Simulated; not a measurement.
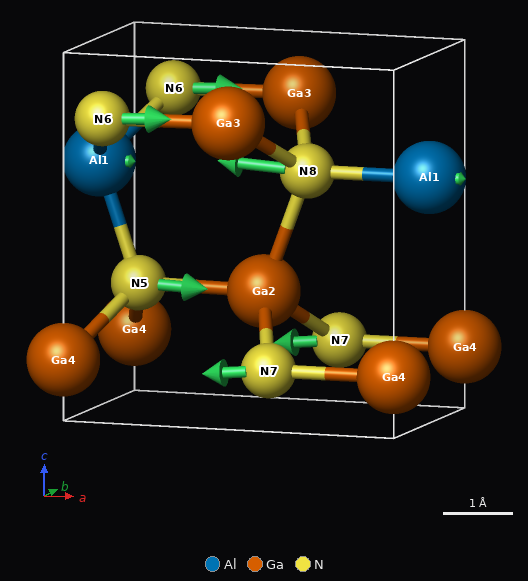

Phonons of a crystal of AlGa$_{3}$N$_{4}$, space group Pm (No. 6), at the zone centre. The optical levels lie at 140, 154, 160, 198, 246, 263, 317, 402, 412, 563, 570, 572 (×2), 591, 609, 634, 657, 664, 698, 707, 715 cm⁻¹. One mode is drawn. The green arrows are the displacements of the atoms (eigenvector over the root of the mass), of arbitrary overall length and sign. Style: ball-and-stick. Shown: the cell of the calculation, slightly off an axis.

Level of theory: DFT LDA, scalar-relativistic, plane waves, PAW. (plane-wave cutoff 420 eV; k-point mesh 6 × 8 × 6; occupations fixed; no spin polarisation)

Frequencies are those without the non-analytic (LO–TO) term.

> Which of these frequencies is the drawn mode's?

The level at 707 cm⁻¹. This is the A′ mode, optical level 19 of 20, counted from below (close levels taken together), infrared- and Raman-active by symmetry. The Ga atoms hardly move; it stretches short Al–N bonds (1.88 Å); the kinetic energy is shared as N 99 %, Al 1 %. Its infrared intensity is 0.72 (D/Å)²/amu.

The LDA phonon run behind this took 6.4 min of wall time on 4 threads of virtual AMD Turin (Zen 5), with a peak memory of 2.4 GiB. Command: `dft run input.yaml --threads 4 --pin off --max-ram 12288MiB --backend cpu --events-out ev --progress --plain --runs-dir out`. The host was shared, so the time is rough. The program was a development build.
